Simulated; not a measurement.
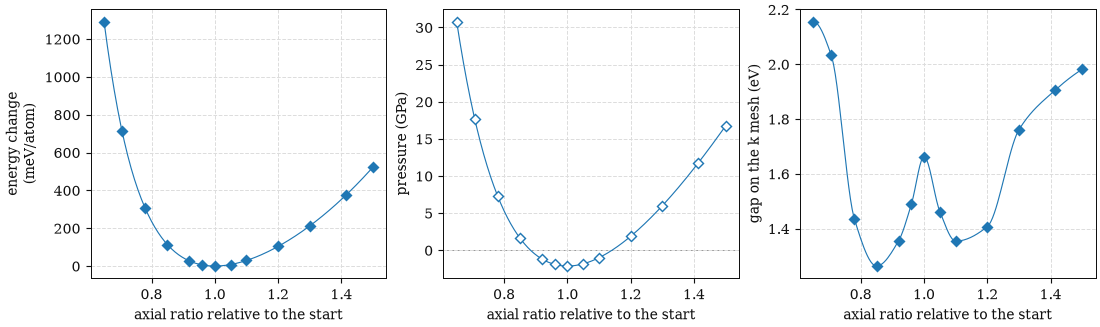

Plotted: energy change, pressure and gap on the k mesh against relative axial ratio for MgSe, space group Fm-3m (No. 225).

Starting cell:
```yaml
crystal:
  lattice:
    - [0.00000, 2.72550, 2.72550]
    - [2.72550, 0.00000, 2.72550]
    - [2.72550, 2.72550, 0.00000]
  atoms:
    - { symbol: Mg, position: [0.00000, 0.00000, 0.00000] }
    - { symbol: Se, position: [0.50000, 0.50000, 0.50000] }
```

How it was computed, with an electronic-structure code: deformation of a crystal at fixed volume, lengths along the axis scaled against those across it, fractional coordinates fixed, by plane-wave density functional theory with PAW datasets, free energies less that of the undisturbed cell, pressure positive in compression; scalar-relativistic. Level: LDA, no spin polarisation.

wave cutoff 420 eV; k mesh 10×10×10; occupations Gaussian; smearing width 0.05 eV; k shift (0, 0, 0) (mesh steps); start as given; path tetragonal; axis direction (0, 0, 1) (Cartesian unit vector).

Where does the curve of the energy change have its lowest point?

Answer. The lowest computed point is at relative axial ratio 1.000 (0 meV/atom), and no other minimum shows.

How does the pressure vary with relative axial ratio?

Answer. It goes from 30.8 GPa at relative axial ratio 0.650 to 16.8 GPa at 1.500, not monotonically, with a low of −2.1 GPa at 1.000, and changes sign near 0.89 and 1.13.

Does the gap close anywhere in the range?

Answer. It stays open and runs from 2.156 eV at relative axial ratio 0.650 to 1.982 eV at 1.500, with its least value, 1.263 eV, at 0.850.

Limits of the calculation: reference crystal is not relaxed.

Time and hardware: 13 of the runs behind this (LDA single point; inputs of 2 atoms) needed 1.9 to 3.6 s of wall time each (median 3.4 s), on one thread (processor not recorded). The program was a development build.
